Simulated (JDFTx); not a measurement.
# Electronic-structure run, with input and output: NaBi

System: NaBi (P4/mmm, 2 atoms in the cell).
Method: Kohn-Sham DFT of a periodic cell, revPBE, PseudoDojo-SR-PBE-0.5-standard + PseudoDojo-SR-PBE-0.4.1-standard, no spin polarisation (JDFTx 1.7.0 (patched build)).

The structure derives from a Materials Project entry.

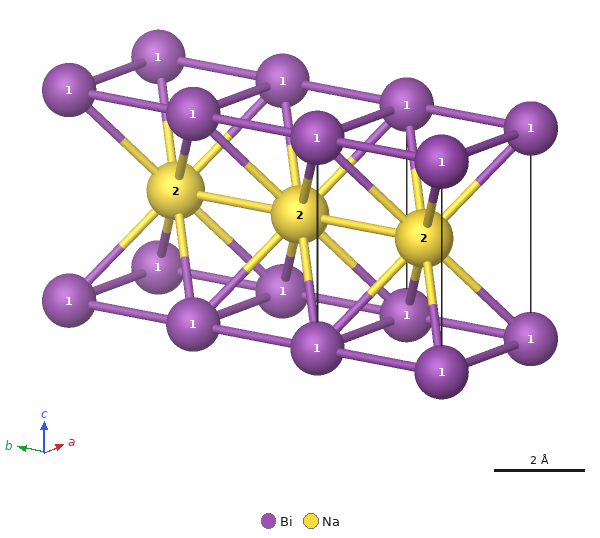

The structure as given in the input (ball-and-stick view of the cell of the calculation, repeated 1 × 3 × 1, seen at an oblique angle; atoms are numbered from 1 in the order of the input). Near neighbours in the crystal (not all of them lie inside the picture): Bi has 4 Bi at 3.41 Å and 8 Na at 3.42 Å; Na has 8 Bi at 3.42 Å and 4 Na at 3.41 Å.

The input
```
lattice \
    6.4349022404     0.0000000000     0.0000000000 \
    0.0000000000     6.4349022404     0.0000000000 \
    0.0000000000     0.0000000000     9.1975590024
coords-type Cartesian
ion Bi     0.0000000000     0.0000000000     0.0000000000 1
ion Na     3.2174511202     3.2174511202     4.5987795012 1

ion-species pseudo/Bi.upf
ion-species pseudo/Na.upf
elec-cutoff 44 352
elec-ex-corr gga-x-pbe-r gga-c-pbe
elec-smearing Fermi 0.0018374661
elec-n-bands 18
electronic-minimize nIterations 30 energyDiffThreshold 1e-06
davidson-band-ratio 1.3
forces-output-coords Cartesian
include path.kpoints
symmetries none
fix-electron-density run.$VAR

dump-name bands.$VAR
dump End Ecomponents EigStats BandEigs Kpoints Forces
```

File path.kpoints
```
kpoint +0.0000000000 +0.0000000000 +0.0000000000 0.020000000000
kpoint +0.0000000000 +0.1000000000 +0.0000000000 0.020000000000
kpoint +0.0000000000 +0.2000000000 +0.0000000000 0.020000000000
kpoint +0.0000000000 +0.3000000000 +0.0000000000 0.020000000000
kpoint +0.0000000000 +0.4000000000 +0.0000000000 0.020000000000
kpoint +0.0000000000 +0.5000000000 +0.0000000000 0.020000000000
kpoint +0.1000000000 +0.5000000000 +0.0000000000 0.020000000000
kpoint +0.2000000000 +0.5000000000 +0.0000000000 0.020000000000
kpoint +0.3000000000 +0.5000000000 +0.0000000000 0.020000000000
kpoint +0.4000000000 +0.5000000000 +0.0000000000 0.020000000000
kpoint +0.5000000000 +0.5000000000 +0.0000000000 0.020000000000
kpoint +0.4285714286 +0.4285714286 +0.0000000000 0.020000000000
kpoint +0.3571428571 +0.3571428571 +0.0000000000 0.020000000000
kpoint +0.2857142857 +0.2857142857 +0.0000000000 0.020000000000
kpoint +0.2142857143 +0.2142857143 +0.0000000000 0.020000000000
kpoint +0.1428571429 +0.1428571429 +0.0000000000 0.020000000000
kpoint +0.0714285714 +0.0714285714 +0.0000000000 0.020000000000
kpoint +0.0000000000 +0.0000000000 +0.0000000000 0.020000000000
kpoint +0.0000000000 +0.0000000000 +0.1666666667 0.020000000000
kpoint +0.0000000000 +0.0000000000 +0.3333333333 0.020000000000
kpoint +0.0000000000 +0.0000000000 +0.5000000000 0.020000000000
kpoint +0.0000000000 +0.1000000000 +0.5000000000 0.020000000000
kpoint +0.0000000000 +0.2000000000 +0.5000000000 0.020000000000
kpoint +0.0000000000 +0.3000000000 +0.5000000000 0.020000000000
kpoint +0.0000000000 +0.4000000000 +0.5000000000 0.020000000000
kpoint +0.0000000000 +0.5000000000 +0.5000000000 0.020000000000
kpoint +0.0833333333 +0.5000000000 +0.5000000000 0.020000000000
kpoint +0.1666666667 +0.5000000000 +0.5000000000 0.020000000000
kpoint +0.2500000000 +0.5000000000 +0.5000000000 0.020000000000
kpoint +0.3333333333 +0.5000000000 +0.5000000000 0.020000000000
kpoint +0.4166666667 +0.5000000000 +0.5000000000 0.020000000000
kpoint +0.5000000000 +0.5000000000 +0.5000000000 0.020000000000
kpoint +0.4444444444 +0.4444444444 +0.5000000000 0.020000000000
kpoint +0.3888888889 +0.3888888889 +0.5000000000 0.020000000000
kpoint +0.3333333333 +0.3333333333 +0.5000000000 0.020000000000
kpoint +0.2777777778 +0.2777777778 +0.5000000000 0.020000000000
kpoint +0.2222222222 +0.2222222222 +0.5000000000 0.020000000000
kpoint +0.1666666667 +0.1666666667 +0.5000000000 0.020000000000
kpoint +0.1111111111 +0.1111111111 +0.5000000000 0.020000000000
kpoint +0.0555555556 +0.0555555556 +0.5000000000 0.020000000000
kpoint +0.0000000000 +0.0000000000 +0.5000000000 0.020000000000
kpoint +0.0000000000 +0.5000000000 +0.0000000000 0.020000000000
kpoint +0.0000000000 +0.5000000000 +0.1250000000 0.020000000000
kpoint +0.0000000000 +0.5000000000 +0.2500000000 0.020000000000
kpoint +0.0000000000 +0.5000000000 +0.3750000000 0.020000000000
kpoint +0.0000000000 +0.5000000000 +0.5000000000 0.020000000000
kpoint +0.5000000000 +0.5000000000 +0.0000000000 0.020000000000
kpoint +0.5000000000 +0.5000000000 +0.1666666667 0.020000000000
kpoint +0.5000000000 +0.5000000000 +0.3333333333 0.020000000000
kpoint +0.5000000000 +0.5000000000 +0.5000000000 0.020000000000
```

Run as:
```bash
jdftx -c 1 -i bands.in -o bands.out
```

What the program printed
```
*************** JDFTx 1.7.0 (patched build) ***************

Input parsed successfully to the following command list (including defaults):
[... the input with its defaults ...]

---------- Initializing the Grid ----------
R =
[       6.4349            0            0  ]
[            0       6.4349            0  ]
[            0            0      9.19756  ]
unit cell volume = 380.852
G =
[   0.976423          0          0  ]
[          0   0.976423          0  ]
[          0          0   0.683136  ]
Minimum fftbox size, Smin = [  56  56  80  ]
Chosen fftbox size, S = [  56  56  80  ]

---------- Initializing tighter grid for wavefunction operations ----------
R =
[       6.4349            0            0  ]
[            0       6.4349            0  ]
[            0            0      9.19756  ]
unit cell volume = 380.852
G =
[   0.976423          0          0  ]
[          0   0.976423          0  ]
[          0          0   0.683136  ]
Minimum fftbox size, Smin = [  40  40  56  ]
Chosen fftbox size, S = [  40  40  56  ]

---------- Exchange Correlation functional ----------
Initialized LibXC exchange functional 'Revised PBE from Zhang & Yang'
Initialized LibXC correlation functional 'Perdew, Burke & Ernzerhof'

---------- Setting up pseudopotentials ----------
Width of ionic core gaussian charges (only for fluid interactions / plotting) set to 0

Reading pseudopotential file 'pseudo/Bi.upf':
  'Bi' pseudopotential, 'PBE' functional
  Generated using ONCVPSP code by D. R. Hamann
  15 valence electrons, 3 orbitals, 6 projectors, 1001 radial grid points, with lMax = 2
    5D    l: 2   occupation: 10.0   eigenvalue: -0.995255
    6S    l: 0   occupation:  2.0   eigenvalue: -0.532019
    6P    l: 1   occupation:  3.0   eigenvalue: -0.167981
  Core radius for overlap checks: 2.36 bohrs.

Reading pseudopotential file 'pseudo/Na.upf':
  'Na' pseudopotential, 'PBE' functional
  Generated using ONCVPSP code by D. R. Hamann
  9 valence electrons, 3 orbitals, 4 projectors, 1001 radial grid points, with lMax = 1
    2S    l: 0   occupation:  2.0   eigenvalue: -2.085640
    2P    l: 1   occupation:  6.0   eigenvalue: -1.053708
    3S    l: 0   occupation:  1.0   eigenvalue: -0.100838
  Core radius for overlap checks: 1.48 bohrs.

Initialized 2 species with 2 total atoms.

Folded 50 k-points by 1x1x1 to 50 k-points.

---------- Setting up k-points, bands, fillings ----------
No reducable k-points.
Computing the number of bands and number of electrons
Calculating initial fillings.
nElectrons:  24.000000   nBands: 18   nStates: 50

----- Setting up reduced wavefunction bases (one per k-point) -----
average nbasis = 5309.880 , ideal nbasis = 5309.205

---------- Setting up ewald sum ----------
Optimum gaussian width for ewald sums = 2.576265 bohr.
Real space sum over 1089 unit cells with max indices [  5  5  4  ]
Reciprocal space sum over 1815 terms with max indices [  5  5  7  ]

---------- Allocating electronic variables ----------
Reading n from file 'run.n' ... done
Initializing wave functions:  linear combination of atomic orbitals
Note: number of bands (18) exceeds available atomic orbitals (14)

----------- Band structure minimization -------------
Minimization will be done independently for each quantum number.

---- Minimization of quantum number:     0  [ +0.0000000 +0.0000000 +0.0000000 ]  0.040000000 ----
BandDavidson: Iter:   0  Eband: -0.068799902511578
BandDavidson: Iter:   1  Eband: -0.094779894948125  dEband: -2.597999e-02
BandDavidson: Iter:   2  Eband: -0.098116105637551  dEband: -3.336211e-03
BandDavidson: Iter:   3  Eband: -0.098776108309378  dEband: -6.600027e-04
[... 621 lines of inner loops ...]
BandDavidson: Iter:   7  Eband: -0.122174950574062  dEband: -1.730715e-06
BandDavidson: Iter:   8  Eband: -0.122175503444516  dEband: -5.528705e-07
BandDavidson: Converged (dEband<1.000000e-06)
	FillingsUpdate:  mu: +0.304618863  nElectrons: 24.000000
WARNING: these k-points are no uniform mesh, so that mu and the fillings of partly filled bands are only those of these points: take mu from the calculation that made the density or potential.

Dumping 'bands.eigStats' ...
	eMin: -1.642622 at state 0 ( [ +0.000000 +0.000000 +0.000000 ] spin 0 )
	HOMO: +0.302989 at state 15 ( [ +0.142857 +0.142857 +0.000000 ] spin 0 )
	mu  : +0.304619
	LUMO: +0.308260 at state 28 ( [ +0.250000 +0.500000 +0.500000 ] spin 0 )
	eMax: +0.736637 at state 3 ( [ +0.000000 +0.300000 +0.000000 ] spin 0 )
	HOMO-LUMO gap: +0.005271
	Optical gap  : +0.026671 at state 15 ( [ +0.142857 +0.142857 +0.000000 ] spin 0 )
Done!
```

Results in brief

- outcome: converged
- space group (tolerance 0.01 Å): P4/mmm (123)
- electrons treated: 24
- Fermi energy of the self-consistent step: 7.846 eV
- gap on the band path: 0.00 eV
- hardware: 1 thread of Arm Neoverse V1, 24 GiB of memory available, shared host
- wall time: 36 s
- peak memory: 0.14 GiB

Remarks

Spin–orbit coupling is left out, which matters for Bi.
